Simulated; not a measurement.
Run report: NaF, single-point calculation

NaF (2 atoms in the cell), computed with DFT PBE, scalar-relativistic, plane waves, PAW, no spin polarisation.

The structure derives from an entry of the Crystallography Open Database. It belongs to a series of runs on one base structure; here: ratio of the length along z to the lengths across it x 1.2, volume and fractional coordinates fixed.

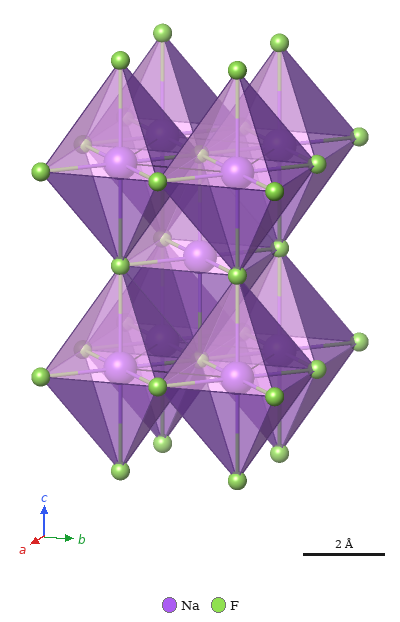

The input geometry (polyhedral view of the cell 2 times as large as that of the calculation, set on its symmetry axes, seen slightly off an axis; polyhedra are completed across the faces of the cell). An atom can appear more than once, as a periodic image.

Key numbers

```json
{"quantity": "outcome", "value": "converged"}
{"quantity": "space group (tolerance 0.01 Å)", "value": "I4/mmm (139)"}
{"quantity": "electrons treated", "value": "16"}
{"quantity": "free energy", "value": "−2297.3028 eV"}
{"quantity": "Fermi energy", "value": "4.063 eV"}
{"quantity": "gap on the k-point mesh", "value": "6.21 eV"}
{"quantity": "pressure", "value": "5.34 GPa"}
{"quantity": "largest force (length of the vector)", "value": "under 0.001 eV/Å"}
{"quantity": "hardware", "value": "1 thread of Arm Neoverse V1, 24 GiB of memory available, shared host"}
{"quantity": "wall time", "value": "2.5 s"}
{"quantity": "peak memory", "value": "0.29 GiB"}
```

Input
```yaml
crystal:
  lattice:
    - [0.0, 2.1863090059, 2.6235708071]
    - [2.1863090059, 0.0, 2.6235708071]
    - [2.1863090059, 2.1863090059, 0.0]
  atoms:
    - { symbol: Na, position: [0.0, 0.0, 0.0] }
    - { symbol: F, position: [0.5, 0.5, 0.5] }
basis:
  ecutwfc: 420
kpoints:
  mp_grid: { grid: [10, 10, 10] }
hamiltonian:
  xc: pbe
scf:
  occupations: { method: gaussian, width: 0.05 }
output:
  forces: true
  stress: true
  eigenvalues: true
  write_density: true
  write_potential: true
  elf: true
  volumetric_format: npy
```

Launched with:
```bash
dft run input.yaml --threads 1 --pin off --max-ram 2560MiB --backend cpu --events-out ev --progress --plain --runs-dir out
```

The program's output
```
Engine: dft, aarch64-unknown-linux-gnu
Pseudopotentials: kind: paw
Pseudopotential: Na, paw, valence charge 9, recommended cutoff 420 eV (normal), Na.paw
Pseudopotential: F, paw, valence charge 7, recommended cutoff 420 eV (normal), F.paw
Functional definition: PBE
  parameter kappa = 0.804
  parameter beta = 0.06672455060314922
  exchange = pbe_x(kappa = kappa, mu = beta*pi^2/3)
  correlation = pbe_c(beta = beta)
Crystal: 2 atoms, lattice volume = 25.081 Å³
Basis set: ecut = 420 eV, 501 PW (Γ), exchange–correlation on 48×48×48 points (8 copies of the dense FFT grid, shifted against one another)
Bands: 12, of which v1, the nominal top of the filled ones, is band 8 counted from 1 (7 counted from 0)
Symmetry: 16 space group operations
Space group: I4/mmm (ITA 139), of the structure as read, at distance tolerance 2.9e-5 Å
k-points: 102 of 1000
Non-local potential: Na, projectors of the file, l = 0: 3, l = 1: 2, l = 2: 1
Non-local potential: F, projectors of the file, l = 0: 2, l = 1: 2, l = 2: 1
PAW form: soft (Blöchl's): semilocal exchange-correlation on the pseudo side does not see the compensation charge
PAW one-centre angular grid: Na, 110 points (default); XC on 64 Gauss nodes
PAW one-centre angular grid: F, 110 points (default); XC on 64 Gauss nodes
Initial density: superposition of atomic densities (neutral atoms: chi_scale 0, normalization atom), corrected by the library's trained network
Initial wavefunctions: pseudopotential atomic-orbital guess
Functional: x = pbe(κ = 0.804, μ = 0.2195149727645171), c = pbe(β = 0.06672455060314922)
SCF iter   1: F=—  HF=-2297.303154 eV  |F-HF|=—  |Δ(HF+E_count)|=         —  Δρ=9.39e-4  dr2=8.95e-5  ethr=1.77e-3  ⟨swp⟩=5.2  Hψ=6817  notcnv=0
preconditioner: auto → none  [insulator: Δε(μ)=6.208 eV  Ē_g=26.367 eV  σ=0.050 eV  W_gap=1.00  n_scr=10 (ndim 8)  ℏωp=27.7 eV  f_vac=0.156  D(μ)=0.00/eV (n_scr^D=0)  ε∞_Penn≈2.1]
SCF iter   2: F=—  HF=-2297.302759 eV  |F-HF|=—  |Δ(HF+E_count)|=   3.95e-4  Δρ=8.64e-4  dr2=1.01e-4  ethr=5.60e-7  ⟨swp⟩=2.4  Hψ=2931  notcnv=0
SCF iter   3: F=—  HF=-2297.302746 eV  |F-HF|=—  |Δ(HF+E_count)|=   1.25e-5  Δρ=2.50e-4  dr2=5.24e-6  ethr=5.60e-7  ⟨swp⟩=2.0  Hψ=1491  notcnv=0
SCF iter   4: F=—  HF=-2297.302763 eV  |F-HF|=—  |Δ(HF+E_count)|=   1.63e-5  Δρ=6.21e-5  dr2=2.94e-7  ethr=3.28e-8  ⟨swp⟩=2.7  Hψ=1955  notcnv=0
SCF iter   5: F=—  HF=-2297.302764 eV  |F-HF|=—  |Δ(HF+E_count)|=   1.79e-6  Δρ=4.05e-5  dr2=2.59e-7  ethr=1.84e-9  ⟨swp⟩=2.0  Hψ=1941  notcnv=0
SCF iter   6: F=-2297.302764 eV  HF=-2297.302764 eV  |F-HF|=2.04e-8  |Δ(HF+E_count)|=   7.49e-8  Δρ=1.20e-5  dr2=2.31e-8  ethr=6.25e-10  ⟨swp⟩=5.7  Hψ=6451  notcnv=0
SCF 1 converged in 6 iterations: F = -2297.302764 eV  dr2 = 2.31e-8
  greatest PAW one-centre occupation: 0.999 electrons in one spin orbital (limit 2), on the Na atom at site 0 (counted from 0), in its partial waves of l = 0
```

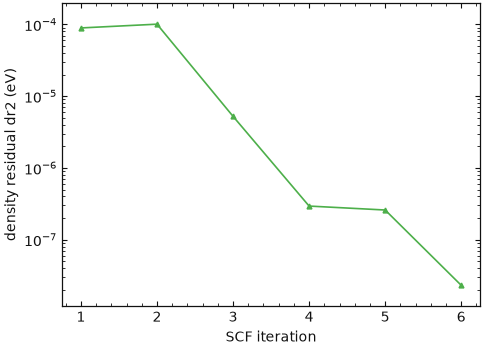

Convergence of the self-consistent field: density residual dr2 against the SCF iteration. The residual falls almost steadily, with no more than small rises.

```
SCF converged after 6 iterations
Free energy (F): -2297.302764 eV
Harris-Foulkes:  -2297.302764 eV  (|F-HF|=2.04e-8)
Internal energy: -2297.302764 eV  (E = F + TS)
E sigma→0 (E₀):  -2297.302764 eV
Fermi energy:    4.063296 eV
--- Per-component energies (eV) ---
  E_band       = -233.957553
  E_kinetic    = 329.809948
  E_local      = -1724.374580  (includes V_loc(G=0)·N_el)
  E_nonlocal   = 188.914737
  E_hartree    = 615.870438
  E_xc         = -120.321803
  E_vxc        = -154.357502  (∫ρ·V_xc dr)
  E_paw        = -463.706276  (= ΣΔE_a)
  E_vpaw       = -105.687981  (= ΣTr[D̂ρ^β])
  E_aug_tail   = 0.001943  (compensation charges beyond the density's cutoff)
  E_ewald      = -1123.497171
  E_smearing   = -0.000000  (= −TS)
  E_closure    = -0.000000  (closes the sum)
  Σ components = -2297.302764   (vs F -2297.302764, Δ=0.00e0)
--- Forces (eV/Å), atoms counted from 1 ---
  atom   1  Na     0.00000000     0.00000000     0.00000000
  atom   2  F      0.00000000    -0.00000000     0.00000000
  max |Σ_I F_I| component: 4.42e-29 eV/Å
--- Stress (GPa, compression-positive) ---
        9.522501       0.000000      -0.000000
        0.000000       9.522501      -0.000000
       -0.000000      -0.000000      -3.011497
  P = ⅓ Tr σ = 5.3445 GPa (53.445 kbar)
--- Band table (eV; the first three rows and the last of 102) ---
  k-point 0: bands = ["-46.0399", "-18.2374", "-17.9573", "-17.8849", "-17.8849", "0.9016", "0.9570", "0.9570", "7.1693", "19.3065", "20.6263", "20.6263"]
  k-point 1: bands = ["-46.0385", "-18.3986", "-17.9573", "-17.8836", "-17.7124", "0.7473", "0.8844", "0.9374", "7.5203", "18.7804", "19.8258", "20.8184"]
  k-point 2: bands = ["-46.0348", "-18.6265", "-17.9637", "-17.8802", "-17.4480", "0.3000", "0.7984", "0.8864", "8.4286", "17.0183", "19.8963", "21.3542"]
  k-point 101: bands = ["-46.0300", "-18.0717", "-18.0700", "-17.9114", "-17.9114", "-0.4429", "0.7381", "0.7381", "12.5039", "14.2753", "15.5016", "22.1706"]
```

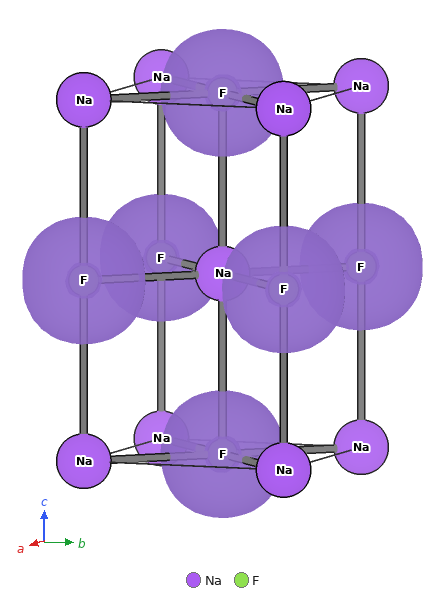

Isosurface of the ELF at 0.65 (purple), seen slightly off an axis. Only the valence region is drawn (cores and ρ < 0.01 e/Å³ removed). Sticks mark near contacts. The outline is the cell set on symmetry axes. Values along some short contacts: Na–F (2.19 Å): the ELF is about 0.05 at the midpoint, which marks two separate closed shells. The fields are those of the smooth PAW valence density.

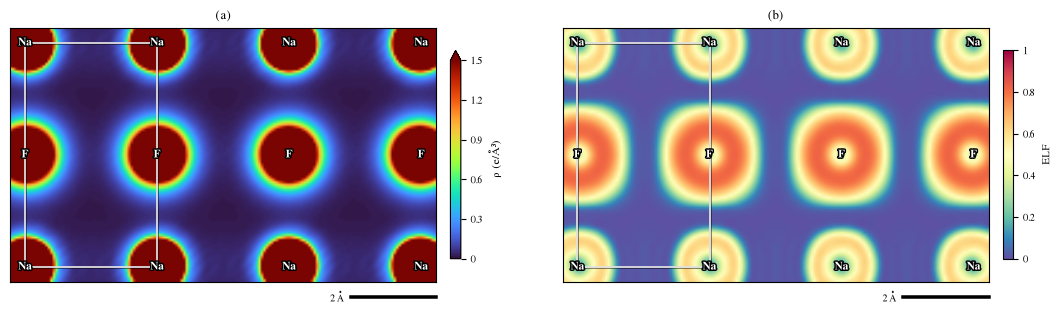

(a) valence pseudo-density; (b) ELF on the (100) plane of the conventional cell. Atoms in the plane: Na and F. Away from the nuclei the density in this plane falls to 0.01 e/Å³ at its lowest. The strong features right at Na lie inside the PAW spheres (semicore, d or f shells) and say nothing about bonding.
